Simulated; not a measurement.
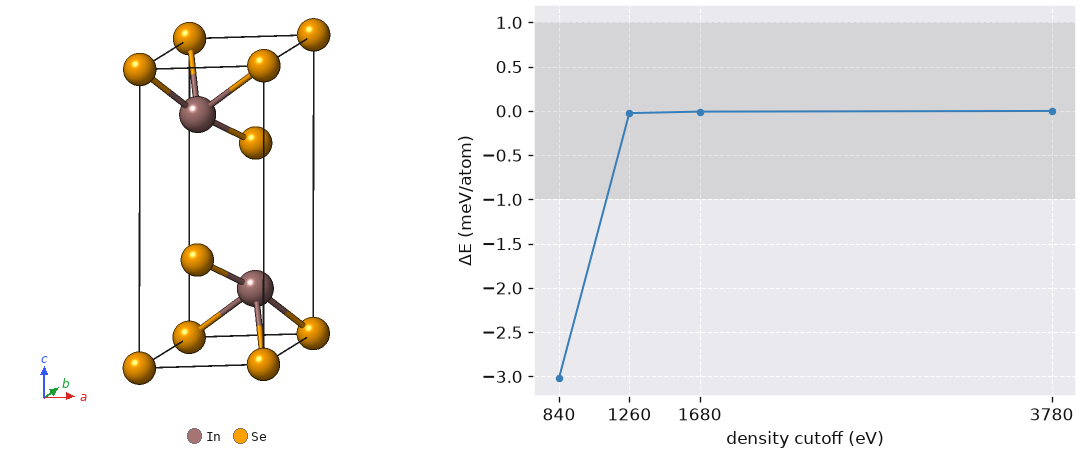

Beside the plot: the structure in its conventional cell.

One cell, run at 4 values of the density cutoff.
System: In2Se3 (P-1, 5 atoms in the cell).
Method: DFT PBE, scalar-relativistic, plane waves, PAW; cutoff 420 eV, 10×10×4 k-mesh, Gaussian smearing of 0.01 eV.
ΔE is the free energy less its value at the largest setting, 3780 eV.
Dashed lines or grey bands mark the tolerance: 1 meV/atom.
The atoms sit off their equilibrium sites.

### From which setting is the free energy converged to 1 meV/atom?

The free energy is within 1 meV/atom of the largest setting's value from 1260 eV on. It is off by −3 meV/atom at 840 eV.

Run times: 4 timed runs behind this (PBE single point; inputs of 5 atoms) took 31 to 51 s of wall time each, on one thread of Intel Xeon 6975P-C (Granite Rapids). The hosts were shared, and the program was a development build.
